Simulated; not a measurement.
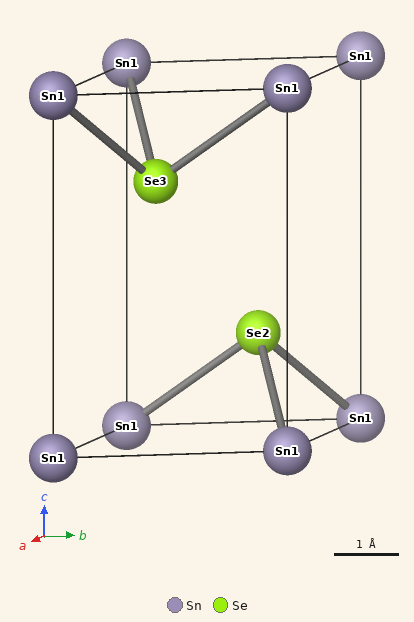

The input geometry of run 1 (ball-and-stick view of the cell of the calculation, seen slightly off an axis; atoms are numbered from 1 in the order of the input). Near neighbours in the crystal (not all of them lie inside the picture): Sn has 6 Se at 2.68 Å; Se has 3 Sn at 2.68 Å.

**What a change does: band-structure calculation on SnSe2**

System: SnSe2 (P-3m1, 3 atoms in the cell).
Method of run 1: DFT r2SCAN+D3(BJ), scalar-relativistic, plane waves, PAW, no spin polarisation.

The structure derives from an entry of the Crystallography Open Database. Text and figures count atoms from 1; the logs count them from 0 in places.

**The input, run 1**
```yaml
crystal:
  lattice:
    - [3.755384049, 0.0, 0.0]
    - [-1.8776920245, 3.2522579874, 0.0]
    - [0.0, 0.0, 5.744452259]
  atoms:
    - { symbol: Sn, position: [0.0, 0.0, 0.0] }
    - { symbol: Se, position: [0.3333333333, 0.6666666667, 0.27315902] }
    - { symbol: Se, position: [0.6666666667, 0.3333333333, 0.72684098] }
basis:
  ecutwfc: 500
kpoints:
  mp_grid: { grid: [12, 12, 6] }
  band_path:
    path:
      - [[0.0, 0.0, 0.0], [0.5, 0.0, 0.0], [0.33333333, 0.33333333, 0.0], [0.0, 0.0, 0.0], [0.0, 0.0, 0.5], [0.5, 0.0, 0.5], [0.33333333, 0.33333333, 0.5], [0.0, 0.0, 0.5]]
      - [[0.5, 0.0, 0.5], [0.5, 0.0, 0.0]]
      - [[0.33333333, 0.33333333, 0.5], [0.33333333, 0.33333333, 0.0]]
    npoints: 12
hamiltonian:
  xc: r2scan
  dispersion: d3bj
scf:
  occupations: { method: gaussian, width: 0.02 }
  n_extra_bands: 6
output:
  forces: true
  stress: true
  eigenvalues: true
```

Command:
```bash
dft run input.yaml --threads 2 --pin off --max-ram 5120MiB --backend cpu --events-out ev --progress --plain --runs-dir out
```

Hardware: 2 threads of Intel Xeon (Sapphire Rapids), 64 GiB of memory available, shared host.

**Output, shortened to warnings, some set-up lines, iterations and results (run 1)**
```
Warning: the engine holds no damping parameters fitted to this dispersion correction and functional, so the run takes those fitted to r2scan beside the three-body term, which d3bj leaves out (hamiltonian.dispersion, under Limitations)
Basis set: ecut = 500 eV, 1785 PW (Γ), exchange–correlation on 120×120×180 points (64 copies of the dense FFT grid, shifted against one another)
Symmetry: 12 space group operations
k-points: 100 of 864
Initial density: superposition of atomic densities (neutral atoms: chi_scale 0, normalization atom), corrected by the library's trained network
[...]
SCF iter   1: F=—  HF=-16996.522200 eV  |F-HF|=—  |Δ(HF+E_count)|=         —  Δρ=7.41e-3  dr2=5.46e-2  dr2_τ=8.65e-3  ethr=1.77e-3  ⟨swp⟩=6.7  Hψ=13115  notcnv=0
SCF iter   2: F=—  HF=-16996.542756 eV  |F-HF|=—  |Δ(HF+E_count)|=   2.06e-2  Δρ=3.55e-3  dr2=6.64e-3  dr2_τ=2.20e-4  ethr=1.19e-4  ⟨swp⟩=2.7  Hψ=5366  notcnv=0  defer=129
SCF iter   3: F=—  HF=-16996.542985 eV  |F-HF|=—  |Δ(HF+E_count)|=   2.29e-4  Δρ=1.30e-3  dr2=9.03e-4  dr2_τ=1.70e-5  ethr=1.44e-5  ⟨swp⟩=2.9  Hψ=5371  notcnv=0  defer=129
SCF iter   4: F=—  HF=-16996.543081 eV  |F-HF|=—  |Δ(HF+E_count)|=   9.56e-5  Δρ=2.60e-4  dr2=2.80e-5  dr2_τ=1.17e-6  ethr=1.96e-6  ⟨swp⟩=2.0  Hψ=4021  notcnv=0  defer=129
SCF iter   5: F=—  HF=-16996.543094 eV  |F-HF|=—  |Δ(HF+E_count)|=   1.35e-5  Δρ=7.57e-5  dr2=2.80e-6  dr2_τ=7.83e-8  ethr=6.09e-8  ⟨swp⟩=2.0  Hψ=4791  notcnv=0  defer=129
SCF iter   6: F=-16996.543096 eV  HF=-16996.543096 eV  |F-HF|=2.36e-8  |Δ(HF+E_count)|=   1.97e-6  Δρ=8.70e-6  dr2=4.43e-8  dr2_τ=9.18e-10  ethr=2.17e-10  ⟨swp⟩=8.1  Hψ=13978 …
SCF 1 converged in 6 iterations: F = -16996.543096 eV  dr2 = 4.43e-8
NSCF: frozen V_eff on 111 k-points
SCF converged after 6 iterations
Free energy (F): -16996.543096 eV
Harris-Foulkes:  -16996.543096 eV  (|F-HF|=2.36e-8)
Internal energy: -16996.543096 eV  (E = F + TS)
E sigma→0 (E₀):  -16996.543096 eV
Fermi energy:    9.956887 eV
--- Per-component energies (eV) ---
  E_band       = -831.068504
  E_kinetic    = 427.950029
  E_local      = -5543.301456  (includes V_loc(G=0)·N_el)
  E_nonlocal   = -1222.071798
  E_hartree    = 2881.958237
  E_xc         = -571.300839
  E_vxc        = -315.953425  (∫ρ·V_xc dr)
  E_paw        = -8014.664314  (= ΣΔE_a)
  E_vpaw       = 41.796146  (= ΣTr[D̂ρ^β])
  E_aug_tail   = -0.000421  (compensation charges beyond the density's cutoff)
  E_vtau       = 16.601832  (kinetic-family band-sum trace: ∫τ·v_τ [+ j·A + Jᵃ·Aᵃ] dr)
  E_ewald      = -4951.755941
  E_disp       = -0.562372  (pairwise vdW)
  E_core_change = -2.794221  (= ΣΔE_core)
  E_smearing   = -0.000000  (= −TS)
  E_closure    = 0.000000  (closes the sum)
  Σ components = -16996.543096   (vs F -16996.543096, Δ=0.00e0)
--- Forces (eV/Å), atoms counted from 1 ---
  atom   1  Sn    -0.00000000    -0.00000000     0.00000000
  atom   2  Se     0.00000000     0.00000000     0.00142215
  atom   3  Se     0.00000000    -0.00000000    -0.00142215
  max |Σ_I F_I| component: 5.26e-30 eV/Å
--- Stress (GPa, compression-positive) ---
        5.084919       0.000000       0.000000
        0.000000       5.084919      -0.000000
        0.000000       0.000000       5.097560
  P = ⅓ Tr σ = 5.0891 GPa (50.891 kbar)
```

The input of run 2 differs as follows (lines with − go, lines with + come):
```diff
-    - [3.755384049, 0.0, 0.0]
-    - [-1.8776920245, 3.2522579874, 0.0]
-    - [0.0, 0.0, 5.744452259]
+    - [3.7021982907, 0.0, 0.0]
+    - [-1.8510991453, 3.2061977696, 0.0]
+    - [0.0, 0.0, 5.5486816578]
-    - { symbol: Se, position: [0.3333333333, 0.6666666667, 0.27315902] }
-    - { symbol: Se, position: [0.6666666667, 0.3333333333, 0.72684098] }
+    - { symbol: Se, position: [0.3333333333, 0.6666666667, 0.2820881921] }
+    - { symbol: Se, position: [0.6666666667, 0.3333333333, 0.7179118079] }
```

Predict how the results change.

With the same functional and potentials, run 2 lies 65.9 meV per atom higher. The gap on the mesh goes from 0.49 to 0.22 eV. The pressure goes from 5.09 to 10.00 GPa. The volume per atom goes from 23.39 to 21.95 Å³. The number of SCF iterations is the same. The plane waves at Γ go from 1785 to 1689.

**Output, shortened to warnings, some set-up lines, iterations and results (run 2)**
```
Warning: the engine holds no damping parameters fitted to this dispersion correction and functional, so the run takes those fitted to r2scan beside the three-body term, which d3bj leaves out (hamiltonian.dispersion, under Limitations)
Basis set: ecut = 500 eV, 1689 PW (Γ), exchange–correlation on 108×108×180 points (64 copies of the dense FFT grid, shifted against one another)
Symmetry: 12 space group operations
k-points: 100 of 864
Initial density: superposition of atomic densities (neutral atoms: chi_scale 0, normalization atom), corrected by the library's trained network
[...]
SCF iter   1: F=—  HF=-16996.317237 eV  |F-HF|=—  |Δ(HF+E_count)|=         —  Δρ=8.14e-3  dr2=5.58e-2  dr2_τ=1.02e-2  ethr=1.77e-3  ⟨swp⟩=6.7  Hψ=13115  notcnv=0  defer=1
SCF iter   2: F=—  HF=-16996.344983 eV  |F-HF|=—  |Δ(HF+E_count)|=   2.77e-2  Δρ=3.89e-3  dr2=8.09e-3  dr2_τ=2.21e-4  ethr=1.21e-4  ⟨swp⟩=2.5  Hψ=5233  notcnv=0  defer=131
SCF iter   3: F=—  HF=-16996.345210 eV  |F-HF|=—  |Δ(HF+E_count)|=   2.27e-4  Δρ=1.35e-3  dr2=9.37e-4  dr2_τ=1.84e-5  ethr=1.76e-5  ⟨swp⟩=2.4  Hψ=3810  notcnv=0  defer=131
SCF iter   4: F=—  HF=-16996.345320 eV  |F-HF|=—  |Δ(HF+E_count)|=   1.11e-4  Δρ=2.67e-4  dr2=2.87e-5  dr2_τ=1.16e-6  ethr=2.04e-6  ⟨swp⟩=2.0  Hψ=4036  notcnv=0  defer=131
SCF iter   5: F=—  HF=-16996.345335 eV  |F-HF|=—  |Δ(HF+E_count)|=   1.45e-5  Δρ=7.60e-5  dr2=2.78e-6  dr2_τ=8.05e-8  ethr=6.25e-8  ⟨swp⟩=2.6  Hψ=5425  notcnv=0  defer=131
SCF iter   6: F=-16996.345337 eV  HF=-16996.345337 eV  |F-HF|=1.11e-8  |Δ(HF+E_count)|=   1.81e-6  Δρ=1.03e-5  dr2=5.64e-8  dr2_τ=2.56e-9  ethr=2.17e-10  ⟨swp⟩=7.8  Hψ=14658  …
SCF 1 converged in 6 iterations: F = -16996.345337 eV  dr2 = 5.64e-8
NSCF: frozen V_eff on 111 k-points
SCF converged after 6 iterations
Free energy (F): -16996.345337 eV
Harris-Foulkes:  -16996.345337 eV  (|F-HF|=1.11e-8)
Internal energy: -16996.345337 eV  (E = F + TS)
E sigma→0 (E₀):  -16996.345337 eV
Fermi energy:    11.094270 eV
--- Per-component energies (eV) ---
  E_band       = -786.712693
  E_kinetic    = 430.560389
  E_local      = -5299.427032  (includes V_loc(G=0)·N_el)
  E_nonlocal   = -1222.124800
  E_hartree    = 2781.549475
  E_xc         = -572.539195
  E_vxc        = -317.630845  (∫ρ·V_xc dr)
  E_paw        = -8014.470133  (= ΣΔE_a)
  E_vpaw       = 42.219801  (= ΣTr[D̂ρ^β])
  E_aug_tail   = -0.000417  (compensation charges beyond the density's cutoff)
  E_vtau       = 16.599261  (kinetic-family band-sum trace: ∫τ·v_τ [+ j·A + Jᵃ·Aᵃ] dr)
  E_ewald      = -5096.499135
  E_disp       = -0.600268  (pairwise vdW)
  E_core_change = -2.794221  (= ΣΔE_core)
  E_smearing   = -0.000000  (= −TS)
  E_closure    = -0.000000  (closes the sum)
  Σ components = -16996.345337   (vs F -16996.345337, Δ=0.00e0)
--- Forces (eV/Å), atoms counted from 1 ---
  atom   1  Sn     0.00000000     0.00000000     0.00000000
  atom   2  Se     0.00000000     0.00000000    -0.00021655
  atom   3  Se    -0.00000000    -0.00000000     0.00021655
  max |Σ_I F_I| component: 1.58e-30 eV/Å
--- Stress (GPa, compression-positive) ---
       10.003813       0.000000       0.000000
        0.000000      10.003813       0.000000
        0.000000       0.000000       9.995242
  P = ⅓ Tr σ = 10.0010 GPa (100.010 kbar)
```

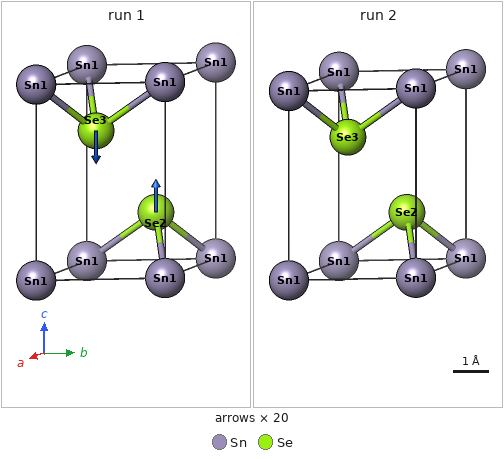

The two input geometries at one scale (ball-and-stick view of the cell of the calculation, seen slightly off an axis). The blue arrows on the first give the shifts of the atoms relative to the cell, with their mean removed, magnified 20 times. The largest moves relative to the cell, 0.050 Å, are those of Se2 and Se3. Sn stays in place. (The mean shift of all atoms is removed.) Cell: a = b 3.755 → 3.702 Å (−1.4 %), c 5.744 → 5.549 Å (−3.4 %). Volume −6.1 %. Among the contacts that change: Sn1–Se2 2.676 → 2.649 Å.

**The two runs side by side**

```tsv
quantity	run 1	run 2
outcome	converged	converged
free energy per atom (eV)	−5665.5144	−5665.4484
gap on the mesh (eV)	0.49	0.22
pressure (GPa)	5.09	10.00
volume per atom (Å³)	23.39	21.95
largest force (eV/Å)	0.001	0.000
SCF iterations	6	6
irreducible k-points	100	100
plane waves at Γ	1785	1689
wall time (shared host)	12 s	10 s
```

For both runs: Warnings: the dispersion correction has no parameters fitted for this combination and takes those fitted for r2SCAN with other terms. For run 1: The cell is under a pressure of 5.1 GPa at this level, so it is not at its volume of zero pressure. For run 2: The cell is under a pressure of 10.0 GPa at this level, so it is not at its volume of zero pressure.
